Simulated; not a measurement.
Sn4HO: geometry relaxation (part 2 of 2)

Continued. System: Sn4HO (slab, 6 atoms in the cell). Method: DFT PBEsol, scalar-relativistic, plane waves, PAW, no spin polarisation; cutoff 420 eV, 9×9×1 k-mesh, Gaussian smearing of 0.1 eV. The structure derives from an entry of the Crystallography Open Database. The input holds or restrains some coordinates. It belongs to a series of runs on one base structure; here: OH put at a hollow Sn-Sn-Sn site.

Geometry of the input (Å; fractional positions):
```
3.4135  0.0000  0.0000
0.3483  3.3957  0.0000
0.0000  0.0000  26.7417
Sn 0.5000  0.5000  0.3179
Sn 0.0000  0.0000  0.4034
Sn 0.5000  0.5000  0.4943
Sn 0.0000  0.0000  0.5748
O  0.3333  0.3333  0.6190
H  0.2311  0.4020  0.6519
```

```
WARN: The output density's exchange-correlation potential varies sharply where the density is thin. Do not read a vacuum level from v_tot or v_xc, or from such a field of the output density. On a cell that repeats whose density bears no net charge and no dipole along the vacuum's axis use v_es (v_loc + v_h of the components); under efield.dipole_correction with no amplitude use v_es + v_field, which holds any external_charges[].barrier, or the levels of the report's work_function block, which leave it out; under a non-zero efield.amplitude the vacuum is tilted and has no level; on a cell that repeats and bears such a dipole with no correction it is tilted too, and efield.dipole_correction with no amplitude gives each side of its ramp a level where efield: is served; in a cell that repeats whose density bears a net charge (total_charge, or a fill off its count) it is curved and has none; of a slab under crystal.periodic whose density bears no net charge use v_es, which has a level on each side, short of where the two are joined; of another it falls or rises all the way out and has none; of a slab beside external_charges read slab_vacuum_level instead, which it has where they leave it neutral. The grid or the basis barely resolves most such structure, and the values can differ between equally converged runs; as a rule a tighter scf.convergence.dr2_threshold does not remove it. Where the density itself ripples (under the LDA too) a higher basis.ecutwfc lessens it. The files hold the spikes' plane waves up to the density's cutoff. Files: v_tot_of_output_density and the like, and their columns of v_z.tsv (output.write_potential); v_xc_of_output_density and the like, and their columns of v_comp_z.tsv (output.write_potential_components). Measured: with its Gaussian average of σ = 0.25 Å subtracted twice, the exchange-correlation potential is over 0.1 eV at 44 of the grid points where the equally averaged density (valence and model cores) is under 1e-3 e/Å³, and 0.203 eV at the most among them, at an averaged density of 1.6e-7 e/Å³. The input density's (outcome.potential() and, of a run that writes arrays, v_tot and v_xc) is over 0.1 eV, so measured, at 41 points of its own thin density, 0.132 eV at the most. See output.write_potential in the manual, Limitations
SCF converged after 2 iterations
Free energy (F): -24374.730053 eV
Harris-Foulkes:  -24374.730053 eV  (|F-HF|=2.80e-9)
Internal energy: -24374.710591 eV  (E = F + TS)
E sigma→0 (E₀):  -24374.720322 eV
Entropy (-TS):   -0.019462 eV (-3.244 meV/atom)
Fermi energy:    1.532199 eV
Dipole field:    D = 0.006289 V/Å  (p = 0.010774 e·Å, saw-weighted, corrected)
Work function:   Φ+ = 3.9272 eV   Φ− = 4.0954 eV
Levels:          The Fermi level and band energies are counted from a zero that moves with the ramp; work functions are not
--- Per-component energies (eV) ---
  E_band       = -902.132125
  E_kinetic    = 931.112409
  E_local      = -55826.009826  (includes V_loc(G=0)·N_el)
  E_nonlocal   = -73.556415
  E_hartree    = 28000.469378
  E_xc         = -1598.179847
  E_vxc        = -491.093371  (∫ρ·V_xc dr)
  E_paw        = -16406.208165  (= ΣΔE_a)
  E_vpaw       = -1443.687265  (= ΣTr[D̂ρ^β])
  E_aug_tail   = 0.001221  (compensation charges beyond the density's cutoff)
  E_efield     = 0.000034  (sawtooth field / dipole correction)
  E_vefield    = 0.159913  (∫n·V_field dr)
  E_ewald      = 20596.485973
  E_core_change = 1.174647  (= ΣΔE_core)
  E_smearing   = -0.019462  (= −TS)
  E_closure    = 0.000000  (closes the sum)
  Σ components = -24374.730053   (vs F -24374.730053, Δ=0.00e0)
--- Forces (eV/Å), atoms counted from 1 ---
  atom   1  Sn     0.00472277    -0.00183839     0.14338213
  atom   2  Sn     0.00148012     0.00258619    -0.14977298
  atom   3  Sn    -0.00019091    -0.00892693     0.00919337
  atom   4  Sn    -0.01566760     0.01169573    -0.00534174
  atom   5  O     -0.01400651    -0.00363185     0.01455277
  atom   6  H      0.02365372     0.00011032    -0.01201620
  max |Σ_I F_I| component: 8.41e-6 eV/Å
--- Band table (eV; the first three rows and the last of 41) ---
  k-point 0: bands = ["-20.2443", "-20.0801", "-20.0549", "-20.0133", "-20.0105", "-19.9864", "-19.9756", "-19.9640", "-19.9546", "-19.9387", "-19.9117", "-19.9047", "-19.8889", "-19.8645", "-19.8532", "-19.8443", "-19.8321", "-19.8063", "-19.8045", "-19.7580", "-18.6899", "-9.2778", "-8.3161", "-6.9746", "-5.3573", "-3.9100", "-2.5764", "-1.9175", "-0.2527", "2.0785", "3.4904", "4.1760", "4.2350", "4.7538", "5.1455", "5.3588", "5.4944", "6.1485"]
  k-point 1: bands = ["-20.2458", "-20.0840", "-20.0621", "-20.0101", "-20.0021", "-19.9906", "-19.9670", "-19.9606", "-19.9493", "-19.9311", "-19.9102", "-19.9048", "-19.8915", "-19.8681", "-19.8564", "-19.8438", "-19.8347", "-19.8111", "-19.8042", "-19.7635", "-18.6381", "-9.1139", "-8.1753", "-6.8623", "-5.2670", "-3.9718", "-2.7747", "-1.8584", "-0.0652", "1.7616", "2.8701", "3.1502", "4.0225", "4.6311", "4.9923", "5.1571", "5.4939", "5.8058"]
  k-point 2: bands = ["-20.2760", "-20.0853", "-20.0567", "-20.0077", "-20.0014", "-19.9825", "-19.9572", "-19.9490", "-19.9288", "-19.9241", "-19.9081", "-19.9026", "-19.8903", "-19.8733", "-19.8555", "-19.8486", "-19.8337", "-19.8249", "-19.8034", "-19.7741", "-18.5136", "-8.6253", "-7.7693", "-6.5306", "-5.0689", "-4.2804", "-2.9268", "-1.7867", "-0.2229", "0.3121", "1.4692", "2.5686", "3.4937", "4.4308", "4.8225", "5.2023", "5.4809", "5.9702"]
  k-point 40: bands = ["-20.1896", "-20.0770", "-20.0464", "-20.0250", "-20.0143", "-19.9560", "-19.9527", "-19.9381", "-19.9296", "-19.9240", "-19.9107", "-19.8997", "-19.8828", "-19.8696", "-19.8588", "-19.8363", "-19.8132", "-19.8038", "-19.7938", "-19.7817", "-18.4764", "-7.0869", "-6.2733", "-5.4304", "-5.1580", "-4.6232", "-2.7209", "-2.5653", "-1.9243", "-1.0960", "-0.1194", "1.0046", "2.5981", "3.6859", "4.0265", "4.8658", "5.4413", "6.2916"]
--- Relaxed structure (16 steps of the walk, 15 accepted, 0 SCFs on fresh bases) ---
  F+E_penalty+E_count = -24374.73005343 eV   max|allowed force component| = 2.365e-2 eV/Å
  atoms:
    - { symbol: Sn, position: [0.4999999999999999, 0.49999999999999994, 0.3178552083999999] }
    - { symbol: Sn, position: [0.0, 0.0, 0.4033861282999999] }
    - { symbol: Sn, position: [0.5093051301879243, 0.49208953394148086, 0.49108355455737646] }
    - { symbol: Sn, position: [0.0037847790186909063, -0.007893236891157332, 0.5814583542203184] }
    - { symbol: O, position: [0.0030834107489954646, 0.4912826124178779, 0.6378252980792394] }
    - { symbol: H, position: [-0.24717043773470332, 0.5112099798876987, 0.6562594833929698] }
```

Trajectory as extended XYZ (Å, eV, eV/Å), 16 frames, from step=1 to step=16
```
6
Lattice="3.4135 0.0000 0.0000 0.3483 3.3957 0.0000 0.0000 0.0000 26.7417" Properties=species:S:1:pos:R:3:forces:R:3 step=1 energy=-24374.26661
Sn    1.8809    1.6978    8.5000    0.0057   0.0147   0.1602
Sn    0.0000    0.0000   10.7872    0.0237  -0.0037  -0.0617
Sn    1.8809    1.6978   13.2194   -0.1824  -0.1070  -0.4457
Sn    0.0000    0.0000   15.3723   -0.4505  -0.5041  -0.8843
O     1.2539    1.1319   16.5523    0.8110   0.5878   0.6149
H     0.9290    1.3651   17.4323   -0.2078   0.0120   0.6166
6
Lattice="3.4135 0.0000 0.0000 0.3483 3.3957 0.0000 0.0000 0.0000 26.7417" Properties=species:S:1:pos:R:3:forces:R:3 step=2 energy=-24374.44807
Sn    1.8809    1.6978    8.5000    0.0019   0.0081   0.1298
Sn    0.0000    0.0000   10.7872    0.0284   0.0103  -0.2669
Sn    1.8294    1.6752   13.0806   -0.0972  -0.0680  -0.0530
Sn    0.0644    0.0632   15.3108    0.0597  -0.0825   0.0455
O     1.2684    1.1903   16.6847   -0.0783   0.2744   0.5784
H     0.9116    1.2710   17.6020    0.0853  -0.1422  -0.4325
6
Lattice="3.4135 0.0000 0.0000 0.3483 3.3957 0.0000 0.0000 0.0000 26.7417" Properties=species:S:1:pos:R:3:forces:R:3 step=3 energy=-24374.47538
Sn    1.8809    1.6978    8.5000   -0.0023   0.0053   0.1172
Sn    0.0000    0.0000   10.7872    0.0276   0.0156  -0.2145
Sn    1.7888    1.6504   13.1034   -0.0383  -0.0380   0.0248
Sn    0.1135    0.1055   15.4097    0.1100  -0.0405   0.1130
O     1.2560    1.2790   16.8285   -0.4663  -0.0832   1.0318
H     0.8923    1.1544   17.7568    0.3687   0.1404  -1.0708
6
Lattice="3.4135 0.0000 0.0000 0.3483 3.3957 0.0000 0.0000 0.0000 26.7417" Properties=species:S:1:pos:R:3:forces:R:3 step=4 energy=-24374.53601
Sn    1.8809    1.6978    8.5000   -0.0035   0.0059   0.1117
Sn    0.0000    0.0000   10.7872    0.0373   0.0001  -0.1423
Sn    1.7668    1.5805   13.1476   -0.0175   0.0051  -0.0021
Sn    0.1606    0.0494   15.5070    0.1113  -0.1263  -0.0009
O     1.1285    1.4034   16.9195   -0.0049   0.0324  -0.0421
H     0.7551    1.2650   17.8101   -0.1225   0.0828   0.0764
6
Lattice="3.4135 0.0000 0.0000 0.3483 3.3957 0.0000 0.0000 0.0000 26.7417" Properties=species:S:1:pos:R:3:forces:R:3 step=5 energy=-24374.58743
Sn    1.8809    1.6978    8.5000   -0.0024   0.0026   0.1165
Sn    0.0000    0.0000   10.7872    0.0407  -0.0041  -0.1416
Sn    1.7738    1.5394   13.1557    0.0396   0.0072  -0.0288
Sn    0.2553   -0.0253   15.5369    0.0703  -0.1129   0.1097
O     1.0692    1.4397   16.9790   -0.0498   0.0061   0.0565
H     0.5921    1.3702   17.8314   -0.0983   0.1011  -0.1123
6
Lattice="3.4135 0.0000 0.0000 0.3483 3.3957 0.0000 0.0000 0.0000 26.7417" Properties=species:S:1:pos:R:3:forces:R:3 step=6 energy=-24374.63267
Sn    1.8809    1.6978    8.5000   -0.0038  -0.0023   0.1202
Sn    0.0000    0.0000   10.7872    0.0491  -0.0076  -0.1363
Sn    1.8010    1.5126   13.1590    0.0592   0.0120  -0.0363
Sn    0.3316   -0.0842   15.5721    0.0206  -0.0874   0.1071
O     1.0161    1.4578   17.0348   -0.1624   0.0329   0.2481
H     0.4238    1.4620   17.8215    0.0373   0.0524  -0.3028
6
Lattice="3.4135 0.0000 0.0000 0.3483 3.3957 0.0000 0.0000 0.0000 26.7417" Properties=species:S:1:pos:R:3:forces:R:3 step=7 energy=-24374.66455
Sn    1.8809    1.6978    8.5000   -0.0069  -0.0060   0.1208
Sn    0.0000    0.0000   10.7872    0.0645  -0.0156  -0.1352
Sn    1.8480    1.5027   13.1516    0.0471   0.0176  -0.0080
Sn    0.3919   -0.1402   15.6108    0.0140  -0.0348   0.0345
O     0.9691    1.4688   17.0889   -0.5080   0.0935   0.4835
H     0.2505    1.5372   17.7738    0.3894  -0.0551  -0.4965
6
Lattice="3.4135 0.0000 0.0000 0.3483 3.3957 0.0000 0.0000 0.0000 26.7417" Properties=species:S:1:pos:R:3:forces:R:3 step=8 energy=-24374.69188
Sn    1.8809    1.6978    8.5000   -0.0083  -0.0035   0.1314
Sn    0.0000    0.0000   10.7872    0.0664  -0.0208  -0.1316
Sn    1.8833    1.5260   13.1581    0.0329   0.0136  -0.0050
Sn    0.3358   -0.1439   15.6105   -0.0060  -0.0055   0.0372
O     0.8068    1.4951   17.1084   -0.2175   0.0392   0.1792
H     0.0545    1.5616   17.7426    0.1324  -0.0234  -0.2130
6
Lattice="3.4135 0.0000 0.0000 0.3483 3.3957 0.0000 0.0000 0.0000 26.7417" Properties=species:S:1:pos:R:3:forces:R:3 step=9 energy=-24374.70801
Sn    1.8809    1.6978    8.5000   -0.0071   0.0014   0.1406
Sn    0.0000    0.0000   10.7872    0.0640  -0.0236  -0.1253
Sn    1.9319    1.5695   13.1616   -0.0011   0.0054   0.0038
Sn    0.2590   -0.1225   15.6071    0.0160  -0.0375  -0.0982
O     0.6572    1.5144   17.1001   -0.1319   0.0357   0.1656
H    -0.1290    1.5671   17.6889    0.0600   0.0187  -0.0865
6
Lattice="3.4135 0.0000 0.0000 0.3483 3.3957 0.0000 0.0000 0.0000 26.7417" Properties=species:S:1:pos:R:3:forces:R:3 step=10 energy=-24374.70371 accepted=F
Sn    1.8809    1.6978    8.5000    0.0009  -0.0041   0.1495
Sn    0.0000    0.0000   10.7872    0.0481  -0.0172  -0.1580
Sn    1.9493    1.5851   13.1592    0.0494  -0.0136  -0.0221
Sn    0.2556   -0.1331   15.5623   -0.1055   0.0657   0.4495
O     0.5148    1.5680   17.1336    0.0382  -0.0353  -0.3876
H    -0.3131    1.6311   17.6565   -0.0309   0.0045  -0.0312
6
Lattice="3.4135 0.0000 0.0000 0.3483 3.3957 0.0000 0.0000 0.0000 26.7417" Properties=species:S:1:pos:R:3:forces:R:3 step=11 energy=-24374.71523
Sn    1.8809    1.6978    8.5000   -0.0045   0.0004   0.1439
Sn    0.0000    0.0000   10.7872    0.0601  -0.0240  -0.1320
Sn    1.9461    1.5753   13.1611    0.0002   0.0097   0.0006
Sn    0.2386   -0.1216   15.5974    0.0057  -0.0038  -0.0115
O     0.5877    1.5384   17.1048   -0.0588   0.0147   0.0255
H    -0.2160    1.6018   17.6653   -0.0026   0.0031  -0.0266
6
Lattice="3.4135 0.0000 0.0000 0.3483 3.3957 0.0000 0.0000 0.0000 26.7417" Properties=species:S:1:pos:R:3:forces:R:3 step=12 energy=-24374.72027
Sn    1.8809    1.6978    8.5000   -0.0021   0.0009   0.1466
Sn    0.0000    0.0000   10.7872    0.0503  -0.0202  -0.1306
Sn    1.9506    1.5997   13.1606    0.0071  -0.0027  -0.0090
Sn    0.2084   -0.1124   15.5882   -0.0175   0.0113  -0.0012
O     0.5097    1.5602   17.0981   -0.0192   0.0026   0.0049
H    -0.3058    1.6225   17.6408   -0.0186   0.0080  -0.0107
6
Lattice="3.4135 0.0000 0.0000 0.3483 3.3957 0.0000 0.0000 0.0000 26.7417" Properties=species:S:1:pos:R:3:forces:R:3 step=13 energy=-24374.72563
Sn    1.8809    1.6978    8.5000    0.0021  -0.0011   0.1440
Sn    0.0000    0.0000   10.7872    0.0424  -0.0207  -0.1597
Sn    1.9628    1.6116   13.1370   -0.0232   0.0219   0.0317
Sn    0.1286   -0.0795   15.5675    0.0144   0.0087   0.0145
O     0.3840    1.6058   17.0809   -0.0181  -0.0174  -0.0214
H    -0.4411    1.6678   17.6089   -0.0176   0.0086  -0.0092
6
Lattice="3.4135 0.0000 0.0000 0.3483 3.3957 0.0000 0.0000 0.0000 26.7417" Properties=species:S:1:pos:R:3:forces:R:3 step=14 energy=-24374.72903
Sn    1.8809    1.6978    8.5000    0.0044  -0.0012   0.1541
Sn    0.0000    0.0000   10.7872    0.0089  -0.0004  -0.1221
Sn    1.9339    1.6639   13.1656   -0.0070  -0.0089  -0.0549
Sn    0.0377   -0.0409   15.5521   -0.0044   0.0104   0.0006
O     0.2240    1.6523   17.0588   -0.0311  -0.0047   0.0363
H    -0.6207    1.7169   17.5569    0.0292   0.0048  -0.0141
6
Lattice="3.4135 0.0000 0.0000 0.3483 3.3957 0.0000 0.0000 0.0000 26.7417" Properties=species:S:1:pos:R:3:forces:R:3 step=15 energy=-24374.73005
Sn    1.8809    1.6978    8.5000    0.0047  -0.0018   0.1434
Sn    0.0000    0.0000   10.7872    0.0015   0.0026  -0.1498
Sn    1.9099    1.6710   13.1324   -0.0002  -0.0089   0.0092
Sn    0.0102   -0.0268   15.5492   -0.0157   0.0117  -0.0053
O     0.1817    1.6682   17.0566   -0.0140  -0.0036   0.0146
H    -0.6656    1.7359   17.5495    0.0237   0.0001  -0.0120
6
Lattice="3.4135 0.0000 0.0000 0.3483 3.3957 0.0000 0.0000 0.0000 26.7417" Properties=species:S:1:pos:R:3:forces:R:3 step=16 energy=-24374.73005
Sn    1.8809    1.6978    8.5000    0.0047  -0.0018   0.1434
Sn    0.0000    0.0000   10.7872    0.0015   0.0026  -0.1498
Sn    1.9099    1.6710   13.1324   -0.0002  -0.0089   0.0092
Sn    0.0102   -0.0268   15.5492   -0.0157   0.0117  -0.0053
O     0.1817    1.6682   17.0566   -0.0140  -0.0036   0.0146
H    -0.6656    1.7359   17.5495    0.0237   0.0001  -0.0120
```

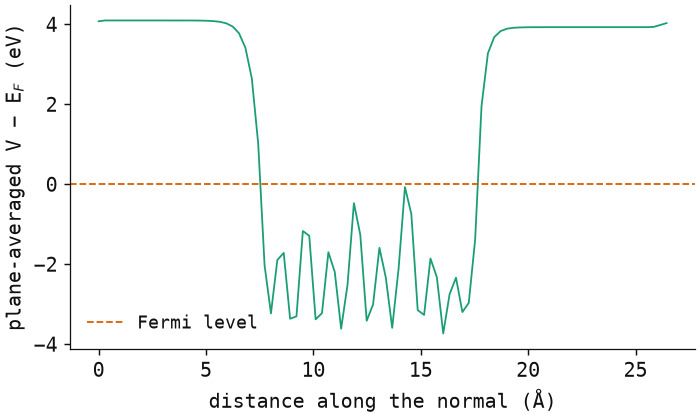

Plane average of the electrostatic potential energy of an electron across the cell, from the Fermi level. The vacuum level lies 3.93 eV above the Fermi level on the upper side and 4.10 eV on the lower.

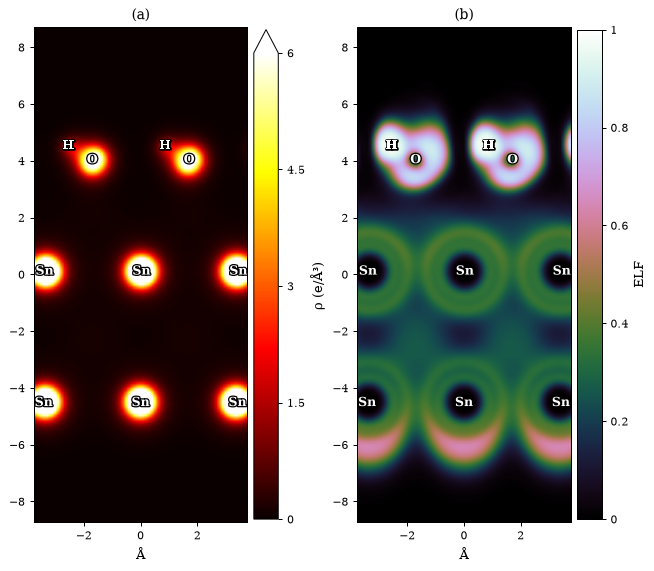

(a) valence pseudo-density; (b) electron localisation function on the (010) plane of the calculation cell, a cut from vacuum to vacuum. The section cuts through Sn, O and H sites. The density dies away to nearly zero in the vacuum. The plotted fields are those of the smooth pseudo-waves, so they aren't physical inside the PAW spheres.

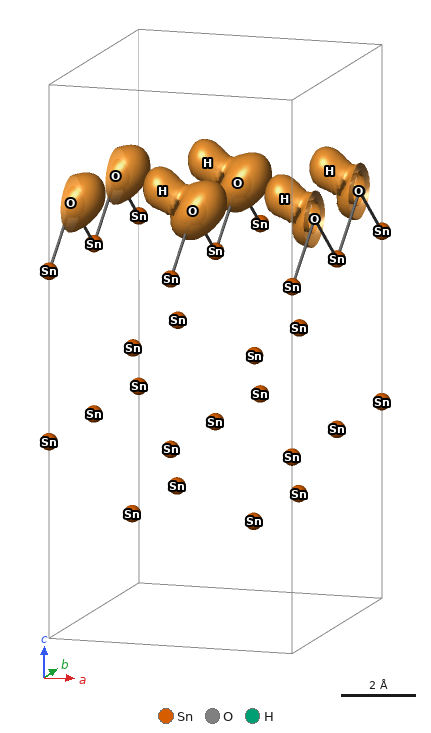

Isosurface of the electron localisation function at 0.75 (orange), seen slightly off an axis. Only the valence region is drawn (cores and ρ < 0.01 e/Å³ removed). Sticks mark near contacts. Along the contacts the grid gives the following. Sn–O (2.27 Å): the ELF is about 0.20 at the midpoint (no shared pair; the contact is polar).

Cost: the PBEsol relaxation behind this (6 atoms in its input) needed 7.4 min of wall time on 2 threads of Arm Neoverse V2, with a peak memory of 0.71 GiB. Command: `dft run input.yaml --threads 2 --pin off --max-ram 5120MiB --backend cpu --events-out ev --progress --plain --runs-dir out`. The host was shared with other jobs. The program was a development build.
